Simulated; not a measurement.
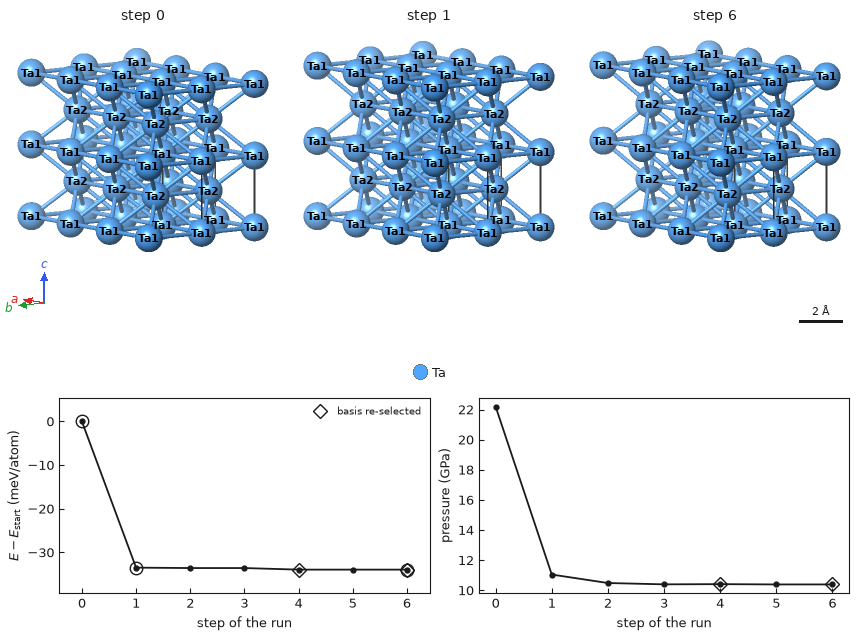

Frames of a relaxation of crystalline Ta (set up in I4/mmm), marked on the history of the run. A ball-and-stick model of the cell of the calculation, repeated 3 × 2 × 2 with one cell outlined, seen from a free direction.

Case: biaxial strain in the a-b plane of -6.0 %; c and atoms relaxed.

Theory: DFT r2SCAN, scalar-relativistic, plane waves, PAW. Settings: plane-wave cutoff 500 eV; k-point mesh 16 × 16 × 16; occupations gaussian; smearing width 0.1 eV; no spin polarisation; cell relaxed at fixed a, b, gamma; force threshold 0.008 eV/Å; at most 40 steps.

**Describe the path.**

After 4 accepted moves (6 points after the start) the energy has fallen by 33.9 meV per atom. All forces vanish by symmetry, so only the cell relaxes. The pressure goes from 22.19 to 10.40 GPa. At 2 points the geometry stayed and the basis and grid were re-selected for the new cell (energy shift of 0.4 meV per atom at most each time). The atoms keep their places relative to the cell (all moves are under 0.005 Å). Cell: a = b unchanged at 3.106 Å, c 3.424 → 3.602 Å (+5.2 %). Volume +5.2 %. Among the contacts that change: Ta1–Ta2 2.785 → 2.840 Å. The space group stays I4/mmm (No. 139). Energy changes below include the shifts from bases selected anew. From step 0 to 1: volume +4.9 %, energy −33.5 meV per atom. From step 1 to 6: volume +0.3 %, energy −0.5 meV per atom.

```csv
step,"E − E(0), meV/atom","pressure, GPa","volume, Å³/atom",note
0,0.00,22.19,16.518,
1,-33.47,11.05,17.324,
2,-33.57,10.49,17.369,
3,-33.57,10.40,17.376,
4,-33.93,10.42,17.376,"same geometry, new basis"
5,-33.93,10.40,17.378,
6,-33.93,10.40,17.378,"same geometry, new basis"
```

Run time: the r2SCAN cell relaxation behind this (2 atoms in its input) took 5.7 min (wall time) on one thread of Intel Xeon at 2.5 GHz (Skylake/Cascade Lake), with a peak memory of 0.63 GiB. Command: `dft run input.yaml --threads 1 --pin off --max-ram 2560MiB --backend cpu --events-out ev --progress --plain --runs-dir out`. The host was shared, and the program was a development build.
